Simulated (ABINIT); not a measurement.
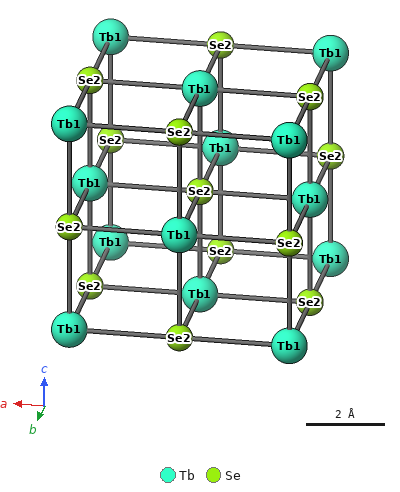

Figure 1. The starting structure (ball-and-stick view of the cell 4 times as large as that of the calculation, set on its symmetry axes, seen at an oblique angle; atoms are numbered from 1 in the order of the input). An atom can appear more than once, as a periodic image.

TbSe: geometry relaxation (part 1 of 3)

TbSe (2 atoms in the cell), computed with Kohn-Sham DFT of a periodic cell, LDA, JTH PAW LDA v2.0, spin-polarised (ABINIT 10.8.3).

The structure derives from an entry of the Crystallography Open Database.

## Output
```
.Version 10.8.3 of ABINIT
 Symmetries : space group Fm -3 m (#225); Bravais cF (face-center cubic)
================================================================================
 Values of the parameters that define the memory need of the present run
     intxc =       0    ionmov =       2      iscf =      17    lmnmax =      32
     lnmax =       8     mgfft =      36  mpssoang =       4    mqgrid =    3001
     natom =       2  nloc_mem =       2    nspden =       2   nspinor =       1
    nsppol =       2      nsym =      48    n1xccc =       1    ntypat =       2
    occopt =       3   xclevel =       1
       mpw =        1736          nfft =       46656          nkpt =          16
 PAW method is used; the additional fine FFT grid is defined by:
   mgfftf=        48    nfftf =    110592
================================================================================
================================================================================

--------------------------------------------------------------------------------
------------- Echo of variables that govern the present computation ------------
--------------------------------------------------------------------------------
 -outvars: echo values of preprocessed input variables --------
            acell      7.6713432611E+00  7.6713432611E+00  7.6713432611E+00 Bohr
              amu      1.58925340E+02  7.89600000E+01
          chkprim           0
      chksymtnons           0
          dilatmx      1.08000000E+00
             ecut      2.00000000E+01 Hartree
           ecutsm      5.00000000E-01 Hartree
           ionmov           2
              ixc           7
         kptrlatt        6    0    0      0    6    0      0    0    6
          kptrlen      4.60280596E+01
            natom           2
            nband          21
            ngfft          36      36      36
          ngfftdg          48      48      48
             nkpt          16
           nspden           2
           nsppol           2
            nstep          80
             nsym          48
            ntime          50
           ntypat           2
           occopt           3
          optcell           2
        pawecutdg      4.00000000E+01 Hartree
           prtden           0
        prtebands           0
           prteig           0
            prtwf           0
            rprim      0.0000000000E+00  7.0710678120E-01  7.0710678120E-01
                       7.0710678120E-01  0.0000000000E+00  7.0710678120E-01
                       7.0710678120E-01  7.0710678120E-01  0.0000000000E+00
          spgroup         225
           spinat      0.0000000000E+00  0.0000000000E+00  6.0000000000E+00
                       0.0000000000E+00  0.0000000000E+00  0.0000000000E+00
           tolmxf      2.00000000E-05
           tolsym      1.00000000E-06
           tolvrs      1.00000000E-10
           tsmear      1.83746611E-03 Hartree
            typat      1  2
           useylm           1
           xangst      0.0000000000E+00  0.0000000000E+00  0.0000000000E+00
                       2.8704999981E+00  2.8704999981E+00  2.8704999981E+00
            xcart      0.0000000000E+00  0.0000000000E+00  0.0000000000E+00
                       5.4244588408E+00  5.4244588408E+00  5.4244588408E+00
             xred      0.0000000000E+00  0.0000000000E+00  0.0000000000E+00
                       5.0000000000E-01  5.0000000000E-01  5.0000000000E-01
            znucl       65.00000   34.00000

================================================================================

 chkinp: Checking input parameters for consistency.

================================================================================
== DATASET  1 ==================================================================

--- !DatasetInfo
iteration_state: {dtset: 1, }
dimensions: {natom: 2, nkpt: 16, mband: 21, nsppol: 2, nspinor: 1, nspden: 2, mpw: 1736, }
cutoff_energies: {ecut:  20.0, pawecutdg:  40.0, }
electrons: {nelect:   2.50000000E+01, charge:   0.00000000E+00, occopt:   3.00000000E+00, tsmear:   1.83746611E-03, }
meta: {optdriver: 0, ionmov: 2, optcell: 2, iscf: 17, paral_kgb: 0, }
...

 Exchange-correlation functional for the present dataset will be:
  LDA: Perdew-Wang 92 LSD fit to Ceperley-Alder data - ixc=7
  J.P.Perdew and Y.Wang, PRB 45, 13244 (1992)

 Real(R)+Recip(G) space primitive vectors, cartesian coordinates (Bohr,Bohr^-1):
 R(1)=  0.0000000  5.4244588  5.4244588  G(1)= -0.0921751  0.0921751  0.0921751
 R(2)=  5.4244588  0.0000000  5.4244588  G(2)=  0.0921751 -0.0921751  0.0921751
 R(3)=  5.4244588  5.4244588  0.0000000  G(3)=  0.0921751  0.0921751 -0.0921751
 Unit cell volume ucvol=  3.1922673E+02 bohr^3
 Angles (23,13,12)=  6.00000000E+01  6.00000000E+01  6.00000000E+01 degrees

 Coarse grid specifications (used for wave-functions):

 getcut: wavevector=  0.0000  0.0000  0.0000  ngfft=  36  36  36
         ecut(hartree)=     23.328   => boxcut(ratio)=   2.15838

 Fine grid specifications (used for densities):

 getcut: wavevector=  0.0000  0.0000  0.0000  ngfft=  48  48  48
         ecut(hartree)=     46.656   => boxcut(ratio)=   2.03494

--- Pseudopotential description ------------------------------------------------
- pspini: atom type   1  psp file is ./Tb.LDA_PW-JTH.xml
 Pseudopotential format is: paw10
 basis_size (lnmax)=  8 (lmn_size= 32), orbitals=   0   0   1   1   2   2   3   3
 Spheres core radius: rc_sph= 2.50265922
 Shapefunction is SIN type: shapef(r)=[sin(pi*r/rshp)/(pi*r/rshp)]**2
 Radius for shape functions =  2.31081678
 Compensation charge density is not taken into account in XC energy/potential

- pspini: atom type   2  psp file is ./Se.LDA_PW-JTH.xml
 Pseudopotential format is: paw10
 basis_size (lnmax)=  4 (lmn_size=  8), orbitals=   0   0   1   1
 Spheres core radius: rc_sph= 2.21132333
 Shapefunction is BESSEL type: shapef(r,l)=aa(1,l)*jl(q(1,l)*r)+aa(2,l)*jl(q(2,l)*r)
 Radius for shape functions =  2.00656599
 Compensation charge density is not taken into account in XC energy/potential

   2.97780249E+03                                ecore*ucvol(ha*bohr**3)
--------------------------------------------------------------------------------

================================================================================

=== [ionmov= 2] Broyden-Fletcher-Goldfarb-Shanno method (forces)
================================================================================

--- Iteration: ( 1/50) Internal Cycle: (1/1)
--------------------------------------------------------------------------------

---SELF-CONSISTENT-FIELD CONVERGENCE--------------------------------------------

--- !BeginCycle
iteration_state: {dtset: 1, itime: 1, icycle: 1, }
solver: {iscf: 17, nstep: 80, nline: 4, wfoptalg: 10, }
tolerances: {tolvrs: 1.00E-10, }
...

     iter   Etot(hartree)      deltaE(h)  residm     nres2   difmagsph maxmagsph
 ETOT  1  -147.31154376542    -1.473E+02 2.793E+00 1.493E+03 8.215E-01 8.215E-01
 ETOT  2  -168.64595250914    -2.133E+01 7.171E-01 4.686E+03 1.952E+00 2.774E+00
 ETOT  3  -146.67683536879     2.197E+01 2.012E-01 1.720E+03 2.748E+00 5.633E-02
 ETOT  4  -148.11974237739    -1.443E+00 2.764E-02 1.767E+03 1.447E-01 1.708E-01
 ETOT  5  -150.99630679846    -2.877E+00 2.317E-02 2.326E+03 4.430E-01 6.138E-01
 ETOT  6  -153.90486695996    -2.909E+00 2.456E+01 3.939E+03 1.100E+00 4.862E-01
 ETOT  7  -150.43824880815     3.467E+00 1.488E+00 3.581E+03 1.692E-01 3.170E-01
 ETOT  8  -142.72523135790     7.713E+00 1.401E-01 2.316E+03 7.341E-02 2.738E-01
 ETOT  9  -150.93101171557    -8.206E+00 6.906E+01 1.850E+03 3.814E-01 1.076E-01
 ETOT 10  -141.09753336348     9.833E+00 4.941E+00 9.566E+02 1.061E-01 6.323E-03
 ETOT 11  -141.52292427752    -4.254E-01 2.793E-01 9.548E+02 2.256E-02 2.889E-02
 ETOT 12  -140.42864509485     1.094E+00 3.418E-01 2.107E+02 1.221E+00 1.222E+00
 ETOT 13  -142.10723759108    -1.679E+00 1.183E+00 9.158E+02 1.228E+00 7.766E-02
 ETOT 14  -140.36376094865     1.743E+00 4.260E-01 6.104E+01 5.025E+00 5.018E+00
 ETOT 15  -140.39113457186    -2.737E-02 2.575E-02 4.379E+01 3.855E-01 5.404E+00
 ETOT 16  -143.20602298170    -2.815E+00 2.655E+00 1.873E+03 5.307E+00 9.709E-02
 ETOT 17  -140.68084127606     2.525E+00 2.567E-01 4.676E+02 3.009E+00 3.107E+00
 ETOT 18  -140.30566169662     3.752E-01 4.867E-01 8.713E+01 1.829E+00 4.936E+00
 ETOT 19  -140.62024137893    -3.146E-01 3.983E-01 3.135E+02 1.314E+00 3.622E+00
 ETOT 20  -140.38037583875     2.399E-01 1.068E-01 7.579E+01 2.251E+00 5.873E+00
 ETOT 21  -140.41159327690    -3.122E-02 1.433E-02 8.730E+01 2.032E-01 6.076E+00
 ETOT 22  -143.36484666942    -2.953E+00 1.633E+00 1.925E+03 5.901E+00 1.753E-01
 ETOT 23  -140.35137961172     3.013E+00 9.548E-01 6.171E+01 5.958E+00 6.134E+00
 ETOT 24  -140.66568034275    -3.143E-01 1.068E-01 2.000E+02 9.868E-01 5.147E+00
 ETOT 25  -140.40169994824     2.640E-01 1.479E-01 4.970E+01 9.813E-01 6.128E+00
 ETOT 26  -140.43379964734    -3.210E-02 1.275E-02 5.247E+01 1.891E-01 6.317E+00
 ETOT 27  -140.41044303818     2.336E-02 6.163E-02 3.418E+01 8.378E-01 5.479E+00
 ETOT 28  -140.42382525901    -1.338E-02 3.834E-02 6.614E+01 6.285E-01 4.851E+00
 ETOT 29  -140.39699835367     2.683E-02 7.988E-02 2.654E+01 7.881E-01 5.639E+00
 ETOT 30  -140.39677924420     2.191E-04 1.881E-03 2.396E+01 9.238E-02 5.547E+00
 ETOT 31  -140.39655342046     2.258E-04 4.676E-03 2.683E+01 2.414E-01 5.305E+00
 ETOT 32  -140.42654049253    -2.999E-02 4.875E-02 5.383E+01 4.897E-01 4.816E+00
 ETOT 33  -140.47810476892    -5.156E-02 5.122E-01 3.585E+01 1.887E+00 6.703E+00
 ETOT 34  -140.42677053113     5.133E-02 6.218E-02 5.908E+00 6.187E-01 6.084E+00
 ETOT 35  -140.42828959198    -1.519E-03 4.871E-02 1.970E+00 6.909E-01 5.393E+00
 ETOT 36  -140.42696276004     1.327E-03 1.032E-03 9.660E-01 6.563E-02 5.459E+00
 ETOT 37  -140.42654188986     4.209E-04 6.406E-03 2.136E-01 2.523E-01 5.711E+00
 ETOT 38  -140.42670392866    -1.620E-04 1.382E-04 2.565E-01 4.064E-02 5.752E+00
 ETOT 39  -140.42632026003     3.837E-04 1.110E-03 4.836E-03 1.027E-01 5.649E+00
 ETOT 40  -140.42637326143    -5.300E-05 4.752E-05 3.203E-03 2.633E-02 5.676E+00
 ETOT 41  -140.42639040521    -1.714E-05 3.014E-05 2.843E-03 1.755E-02 5.658E+00
 ETOT 42  -140.42639578773    -5.383E-06 2.104E-05 1.140E-03 1.633E-02 5.674E+00
 ETOT 43  -140.42639752518    -1.737E-06 6.907E-06 2.769E-04 8.989E-03 5.665E+00
 ETOT 44  -140.42639994049    -2.415E-06 1.881E-06 5.373E-05 4.247E-03 5.670E+00
 ETOT 45  -140.42640104300    -1.103E-06 1.039E-06 1.298E-05 1.506E-03 5.668E+00
 ETOT 46  -140.42640121255    -1.696E-07 2.730E-07 6.811E-06 1.106E-04 5.668E+00
 ETOT 47  -140.42640120867     3.884E-09 5.699E-08 2.626E-06 1.975E-04 5.668E+00
 ETOT 48  -140.42640120628     2.384E-09 8.771E-08 1.725E-07 3.375E-04 5.669E+00
 ETOT 49  -140.42640120697    -6.816E-10 1.597E-08 1.628E-07 3.921E-05 5.669E+00
 ETOT 50  -140.42640120707    -1.043E-10 2.501E-08 6.377E-08 1.419E-05 5.669E+00
 ETOT 51  -140.42640120709    -1.549E-11 4.831E-09 2.760E-08 1.567E-05 5.669E+00
 ETOT 52  -140.42640120706     2.856E-11 7.950E-09 1.051E-09 2.645E-05 5.669E+00
 ETOT 53  -140.42640120707    -9.578E-12 1.437E-09 1.735E-09 2.742E-06 5.669E+00
 ETOT 54  -140.42640120707     8.527E-13 2.491E-09 7.098E-10 2.334E-06 5.669E+00
 ETOT 55  -140.42640120706     9.095E-13 4.239E-10 5.338E-11 3.431E-06 5.669E+00

 At SCF step   55       nres2   =  5.34E-11 < tolvrs=  1.00E-10 =>converged.

 Cartesian components of stress tensor (hartree/bohr^3)
  sigma(1 1)=  9.69993895E-05  sigma(3 2)=  0.00000000E+00
  sigma(2 2)=  9.69993895E-05  sigma(3 1)=  0.00000000E+00
  sigma(3 3)=  9.69993895E-05  sigma(2 1)=  0.00000000E+00

--- !ResultsGS
iteration_state: {dtset: 1, itime: 1, icycle: 1, }
comment   : Summary of ground state results
lattice_vectors:
- [  0.0000000,   5.4244588,   5.4244588, ]
- [  5.4244588,   0.0000000,   5.4244588, ]
- [  5.4244588,   5.4244588,   0.0000000, ]
lattice_lengths: [   7.67134,    7.67134,    7.67134, ]
lattice_angles: [ 60.000,  60.000,  60.000, ] # degrees, (23, 13, 12)
lattice_volume:   3.1922673E+02
convergence: {deltae:  9.095E-13, res2:  5.338E-11, residm:  4.239E-10, diffor: null, }
etotal    :  -1.40426401E+02
entropy   :   0.00000000E+00
fermie    :   1.20297596E-01
cartesian_stress_tensor: # hartree/bohr^3
- [  9.69993895E-05,   0.00000000E+00,   0.00000000E+00, ]
- [  0.00000000E+00,   9.69993895E-05,   0.00000000E+00, ]
- [  0.00000000E+00,   0.00000000E+00,   9.69993895E-05, ]
pressure_GPa:  -2.8538E+00
xred      :
- [  0.0000E+00,   0.0000E+00,   0.0000E+00, Tb]
- [  5.0000E-01,   5.0000E-01,   5.0000E-01, Se]
cartesian_forces: # hartree/bohr
- [ -0.00000000E+00,  -0.00000000E+00,  -0.00000000E+00, ]
- [ -0.00000000E+00,  -0.00000000E+00,  -0.00000000E+00, ]
force_length_stats: {min:   0.00000000E+00, max:   0.00000000E+00, mean:   0.00000000E+00, }
...

 Integrated electronic and magnetization densities in atomic spheres:
 ------------------------------------------------------------------------------------------------------------
 Radius=ratsph(iatom), smearing ratsm=  0.0000. Diff(up-dn)=approximate z local magnetic moment.
    Atom    Radius    up_density   dn_density  Total(up+dn)  Diff(up-dn)
    1 Tb   2.50266    11.133823     5.465119     16.598942     5.668704
    2 Se   2.21132     2.025612     2.045669      4.071281    -0.020057
 ------------------------------------------------------------------------------------------------------------
  Sum:                13.159435     7.510788     20.670223     5.648647
 Total magnetization (from the atomic spheres):                5.648647
 Total magnetization (exact up - dn):                          5.621959

---OUTPUT-----------------------------------------------------------------------

 Cartesian coordinates (xcart) [bohr]
  0.00000000000000E+00  0.00000000000000E+00  0.00000000000000E+00
  5.42445884083673E+00  5.42445884083673E+00  5.42445884083673E+00
 Reduced coordinates (xred)
  0.00000000000000E+00  0.00000000000000E+00  0.00000000000000E+00
  5.00000000000000E-01  5.00000000000000E-01  5.00000000000000E-01
 Cartesian forces (fcart) [Ha/bohr]; max,rms= 0.00000E+00 0.00000E+00 (free atoms)
 -0.00000000000000E+00 -0.00000000000000E+00 -0.00000000000000E+00
 -0.00000000000000E+00 -0.00000000000000E+00 -0.00000000000000E+00
 Gradient of E wrt nuclear positions in reduced coordinates (gred)
  0.00000000000000E+00  0.00000000000000E+00  0.00000000000000E+00
  0.00000000000000E+00  0.00000000000000E+00  0.00000000000000E+00
 Scale of Primitive Cell (acell) [bohr]
  7.67134326110000E+00  7.67134326110000E+00  7.67134326110000E+00
 Real space primitive translations (rprimd) [bohr]
  0.00000000000000E+00  5.42445884083673E+00  5.42445884083673E+00
  5.42445884083673E+00  0.00000000000000E+00  5.42445884083673E+00
  5.42445884083673E+00  5.42445884083673E+00  0.00000000000000E+00
 Unitary Cell Volume (ucvol) [Bohr^3]=  3.19226730867659E+02
 Angles (23,13,12)= [degrees]
  6.00000000000000E+01  6.00000000000000E+01  6.00000000000000E+01
 Lengths [Bohr]
  7.67134326124595E+00  7.67134326124595E+00  7.67134326124595E+00
 Stress tensor in cartesian coordinates (strten) [Ha/bohr^3]
  9.69993894733429E-05  0.00000000000000E+00  0.00000000000000E+00
  0.00000000000000E+00  9.69993894733533E-05  0.00000000000000E+00
  0.00000000000000E+00  0.00000000000000E+00  9.69993894733671E-05
 Total energy (etotal) [Ha]= -1.40426401207065E+02

--- Iteration: ( 2/50) Internal Cycle: (1/1)
--------------------------------------------------------------------------------

---SELF-CONSISTENT-FIELD CONVERGENCE--------------------------------------------
```

Time and hardware: the LDA cell relaxation behind this (2 atoms in its input) took 6.8 min of wall time on one thread of Arm Neoverse V1. Launch command: `abinit run.abi > log 2>&1`. The host was shared, so the time is rough.
